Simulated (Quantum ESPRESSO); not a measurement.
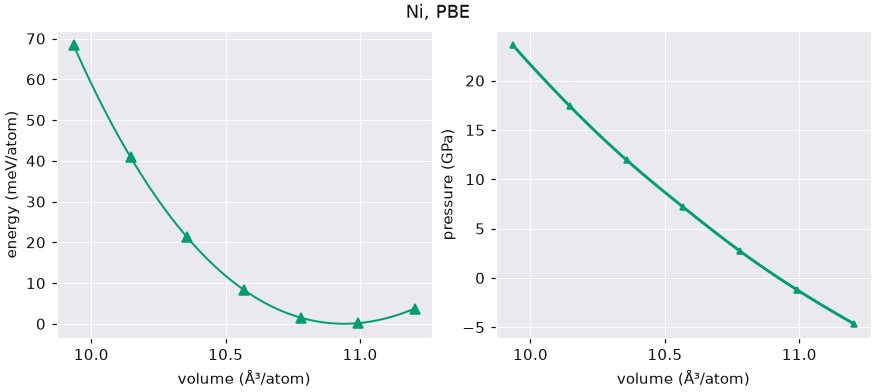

The figure shows the energy and pressure against volume for Ni, space group P6_3/mmc (No. 194).

Cell as given: a = 2.448 Å, b = 2.448 Å, c = 4.073 Å, α = 90.00°, β = 90.00°, γ = 120.00°; 2 atoms.

Calculation (Quantum ESPRESSO 7.5): plane-wave DFT, collinear spins; energies at scaled volumes of the given cell, shape and fractions fixed, counted from the fit's minimum, third-order Birch-Murnaghan fit. Level: PBE, collinear spin.

k mesh 12×12×7; occupations Fermi–Dirac; smearing width 0.05 eV; potentials SSSP 1.3 efficiency PBE; wave cutoff 748.3 eV; density cutoff 5987 eV.

### How stiff is the solid, and where is its volume at rest?

A third-order Birch–Murnaghan fit gives V0 = 10.94 Å³/atom, B0 = 197 GPa and B′ = 4.8.

### Read off the course of the pressure.

It falls from 23.58 GPa at volume 9.93 Å³/atom to −4.65 GPa at 11.20 Å³/atom, and changes sign near 10.93 Å³/atom.

Limits of the calculation: the atomic fractions, and in a volume scan the shape, are frozen while scaling, which makes layered, chain and framework solids too stiff.

Timing: the PBE equation of state behind this (2 atoms in its input) took 5.4 min of wall time on 2 MPI ranks of Arm Neoverse V1. The command was `OMP_NUM_THREADS=1 mpirun -n 2 pw.x -nk 2 -in pw.in > pw.out`. The host was shared, so the time is rough.
